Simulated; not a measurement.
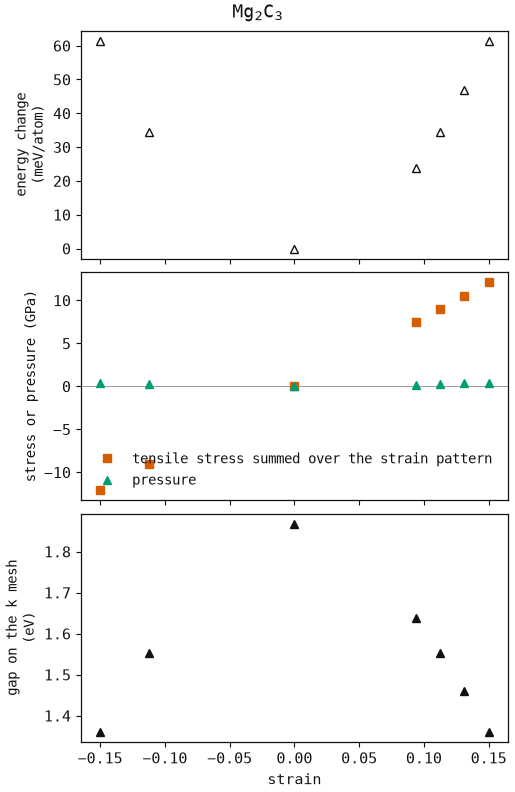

Plotted: energy change, tensile stress summed over the strain pattern, pressure and gap on the k mesh against strain for Mg₂C₃, space group C2/m (No. 12).

Structure:
```
CELL_PARAMETERS angstrom
2.38702 -2.33941 -0.00634
2.38702 2.33941 -0.00634
-1.22536 0.00000 4.85842
ATOMIC_POSITIONS crystal
Mg 0.80824 0.80824 0.19843
Mg 0.19176 0.19176 0.80157
C 0.30417 0.30417 0.26146
C 0.69583 0.69583 0.73854
C 0.50000 0.50000 0.50000
```

Calculation: homogeneous strain of a crystal along one Voigt pattern with engineering shear, fractional coordinates fixed, by plane-wave density functional theory with PAW datasets, free energies less that of the undisturbed cell, pressure positive in compression; scalar-relativistic. Level: r2SCAN, no spin polarisation.

wave cutoff 500 eV; k mesh 8×8×6; occupations Gaussian; smearing width 0.05 eV; k shift (0, 0, 0) (mesh steps); start relaxed; strain pattern (0, 0, 0, 1, 0, 0) (xx yy zz yz xz xy with engineering shear).

The points at strain −0.1125, −0.0375, 0.075 and 0.15 follow from computed ones by symmetry.

The points at strain −0.0750, −0.0375, 0.0375, 0.0562 and 0.0750 are left out of the plot. What values does the calculation give there?

```tsv
strain	energy change (meV/atom)	tensile stress summed over the strain pattern (GPa)	pressure (GPa)	gap on the k mesh (eV)
-0.0750	15.29	-6.0	0.091	1.714
-0.0375	3.82	-3.0	0.007	1.826
0.0375	3.82	3.0	0.007	1.826
0.0562	8.58	4.5	0.042	1.778
0.0750	15.29	6.0	0.091	1.714
```

Time and hardware: 8 of the runs behind this (r2SCAN single point; inputs of 5 atoms) took 16 to 28 s of wall time each (median 21 s), on one thread of Arm Neoverse V2. Launch command: `dft run input.yaml --threads 1 --pin off --max-ram 2560MiB --backend cpu --events-out ev --progress --plain --runs-dir out`. The hosts were shared, and the program was a development build.
